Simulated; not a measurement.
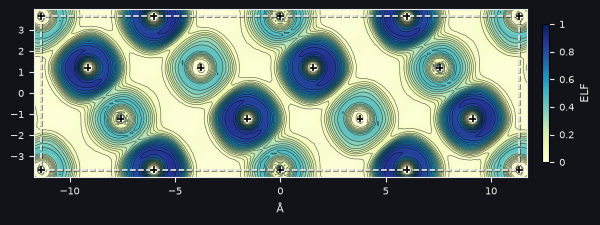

The electron localisation function on a plane through atoms (crosses mark nuclei in the plane).

Method: DFT PBE, scalar-relativistic, plane waves, PAW.

Candidates:
A. LuCuS₂, a = 3.86 Å, b = 3.86 Å, c = 6.10 Å, α = 90.00°, β = 90.00°, γ = 120.00°. Space group P3m1; a structure from a database of computed crystals, not necessarily the ambient phase; started from the LuCuS2 prototype, which need not be the ambient phase; computed without spin polarisation.
B. TlBiS₂, a = 4.21 Å, b = 4.21 Å, c = 22.70 Å, α = 90.00°, β = 90.00°, γ = 120.00°. Space group R-3m; started from the NaFeO2 prototype; changed on purpose from its base cell (volume × 1.040).

**Which candidate gave the map?**

Candidate B: TlBiS₂ on the (110) plane of the conventional cell, which holds Tl, Bi and S. Bi–S (2.89 Å): the ELF peaks at about 0.85 in the valence shell of S, 0.8 Å from its nucleus, and drops to about 0.30 between the two atoms. Tl–S (3.29 Å): the ELF is about 0.15 at the midpoint; no shared electron pair shows on this line.

Wall time of the runs with 4 atoms in the input: PBE fixed-volume relaxation, 76 s; PBE single point, 2.3 min. They ran on 2 threads of Arm Neoverse N1. The times give a sense of scale, and aren't a controlled comparison. The hosts were shared, and the program was a development build.
